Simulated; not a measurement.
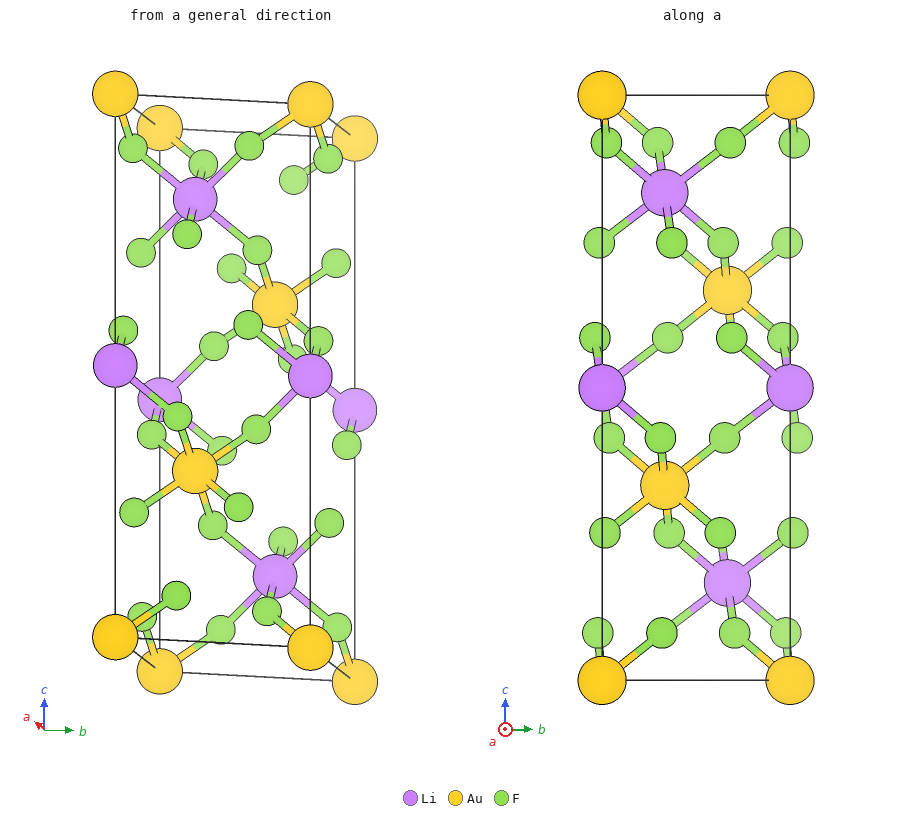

Ball-and-stick drawing of the structure, looking from a general direction and along the a axis. The wireframe shows the conventional unit cell.

Bond cut-offs: Au–F up to 2.41 Å, F–Li up to 2.41 Å (cut-off distances).

**What is the formula unit?**

LiAuF6. The cell holds 3 Li, 3 Au, 18 F, counting shared atoms by their share.

**To which lattice type does it belong?**

Rhombohedral (trigonal R) lattice; the crystal system is trigonal.

**How many neighbours does Au have, and of what kind?**

Each Au has six F in an octahedral arrangement.

**What is Li bonded to?**

Each Li has six F in an octahedral arrangement.

**Is the bonded network molecular, chain-like, layered or three-dimensional?**

With all bonds counted the structure is a three-dimensional framework. Leaving out the bonds to Li, what remains is separate AuF6 groups.

Starting structure: a structure listed in the Materials Project. Cell shown after relaxation with DFT PBEsol, scalar-relativistic, plane waves, PAW.

The PBEsol cell relaxation behind this (8 atoms in its input) took 16 s of wall time on 4 threads of Intel Xeon 6975P-C (Granite Rapids), with a peak memory of 0.58 GiB. The host was shared, so the time is rough. The program was a development build.
